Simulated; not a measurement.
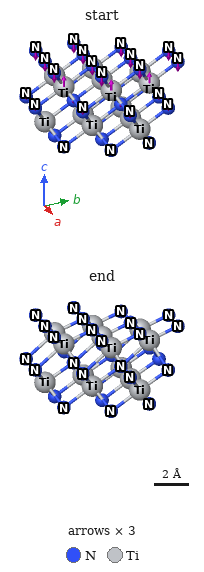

The structure of a slab of composition Ti$_{4}$N$_{5}$ (cut from the Fm-3m phase) before (top) and after (bottom) a constrained relaxation, at one scale. The purple arrows give the displacements, 3 times their true length.

The picture is a ball-and-stick view of the atoms within 5.0 Å of the atom that moves most (axes of the 3 × 3 repeat of the cell, outlined in the plane, without the vacuum), seen slightly off an axis.

Case: clean slab, lower half held. The slab is the (1 1 1) face of TiN. 4 atoms are held fixed.

The calculation used an electronic-structure code, DFT PBEsol, scalar-relativistic, plane waves, PAW.

Input file:
```yaml
crystal:
  lattice:
    - [2.9726300482, 0.0, 0.0]
    - [-1.4863150241, 2.5743731378, 0.0]
    - [0.0, 0.0, 26.7085690827]
  atoms:
    - { symbol: "N", position: [0.3333333333, 0.6666666667, 0.318249921] }
    - { symbol: Ti, position: [0.6666666667, 0.3333333333, 0.3636874407] }
    - { symbol: "N", position: [0.0, 0.0, 0.4091249605] }
    - { symbol: Ti, position: [0.3333333333, 0.6666666667, 0.4545624802] }
    - { symbol: "N", position: [0.6666666667, 0.3333333333, 0.5] }
    - { symbol: Ti, position: [0.0, 0.0, 0.5454375198] }
    - { symbol: "N", position: [0.3333333333, 0.6666666667, 0.5908750395] }
    - { symbol: Ti, position: [0.6666666667, 0.3333333333, 0.6363125593] }
    - { symbol: "N", position: [0.0, 0.0, 0.681750079] }
basis:
  ecutwfc: 420
kpoints:
  mp_grid: { grid: [12, 12, 1] }
hamiltonian:
  xc: pbesol
scf:
  occupations: { method: gaussian, width: 0.1 }
output:
  forces: true
  eigenvalues: true
  write_density: true
  write_potential: true
  elf: true
  volumetric_format: npy
relax:
  adjacent_minimum: "off"
  f_tol: 0.03
  max_steps: 70
  constraints: [{ sites: [0, 1, 2, 3] }]
efield:
  axis: 3
  dipole_correction: true
  ramp_width: 0.04
```

Run as
```bash
dft run input.yaml --threads 2 --pin off --max-ram 5120MiB --backend cpu --events-out ev --progress --plain --runs-dir out
```

What changed between the two?

Over 5 geometry steps the energy falls by 1.305 eV per cell of the calculation. The largest force component left free by the constraints goes from 5.7 to 0.0015 eV/Å. The atom that moves furthest is Ti8 (0.22 Å along the normal (+c)). By element the largest moves are Ti 0.22 Å, N 0.21 Å. The cell stays as it was. Among the contacts that change: Ti8–N9 2.102 → 1.885 Å, N7–Ti8 2.102 → 2.283 Å, Ti6–Ti8 2.973 → 3.143 Å, Ti6–N7 2.102 → 2.054 Å. Bond angles that change, for instance: N7–Ti8–N9 180.0° → 163.2°, N9–Ti8–N9 90.0° → 104.1°, Ti8–N9–Ti8 90.0° → 104.1°.

Limits of the set-up: the cell has an odd number of electrons but was run without spin polarisation.

A run of the PBEsol relaxation behind this (9 atoms in its input) took 31 s of wall time on 2 threads of AMD EPYC 9R45 (Zen 5), with a peak memory of 0.54 GiB. The host was shared, and the program was a development build.
